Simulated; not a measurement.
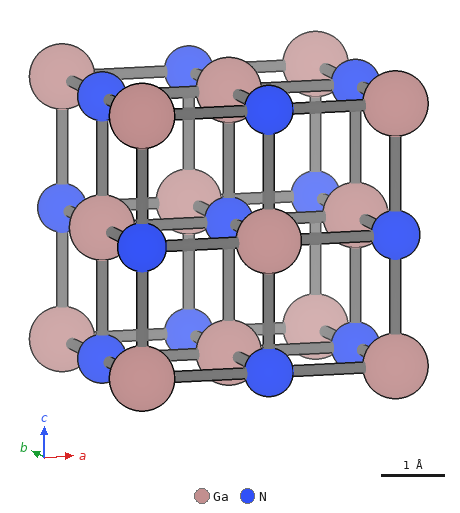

The starting point is a symmetric starting cell of GaN. The picture is a ball-and-stick view of the conventional cell (4 times the calculation's cell), seen slightly off an axis. Lengths and directions refer to the drawn axes.

Method: DFT PBE, scalar-relativistic, plane waves, PAW. (plane-wave cutoff 420 eV; k-point mesh 14 × 14 × 14; occupations gaussian; smearing width 0.05 eV; no spin polarisation)

The variant: All lengths are scaled by +1.4 % (volume +4.2 %), the atoms keeping their fractional coordinates. No relaxation follows. The starting cell wasn't computed here and needn't be at equilibrium, so the pressure needn't be due to the change alone.

Input file:
```yaml
crystal:
  lattice:
    - [0.0, 2.165064233, 2.165064233]
    - [2.165064233, 0.0, 2.165064233]
    - [2.165064233, 2.165064233, 0.0]
  atoms:
    - { symbol: Ga, position: [0.0, 0.0, 0.0] }
    - { symbol: "N", position: [0.5, 0.5, 0.5] }
basis:
  ecutwfc: 420
kpoints:
  mp_grid: { grid: [14, 14, 14] }
hamiltonian:
  xc: pbe
scf:
  occupations: { method: gaussian, width: 0.05 }
output:
  forces: true
  stress: true
  eigenvalues: true
  populations: true
```

Run as
```bash
dft run input.yaml --threads 1 --pin off --max-ram 1331MiB --backend cpu --events-out ev --progress --plain --runs-dir out
```

Question: Predict the response.

Answer: The pressure is −8.2 GPa (not all of it need come from the change, since the unchanged cell can be under pressure at this level too). All forces vanish by symmetry. Near-neighbour distances before and after: Ga–N 2.135 → 2.165 Å. The space group stays Fm-3m (No. 225).

Drawn alike, the variant:

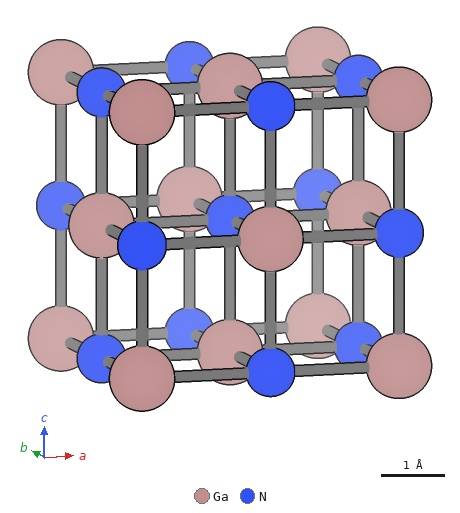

The PBE single point behind this (2 atoms in its input) took 5.2 s on one thread (processor not recorded). The program was a development build.
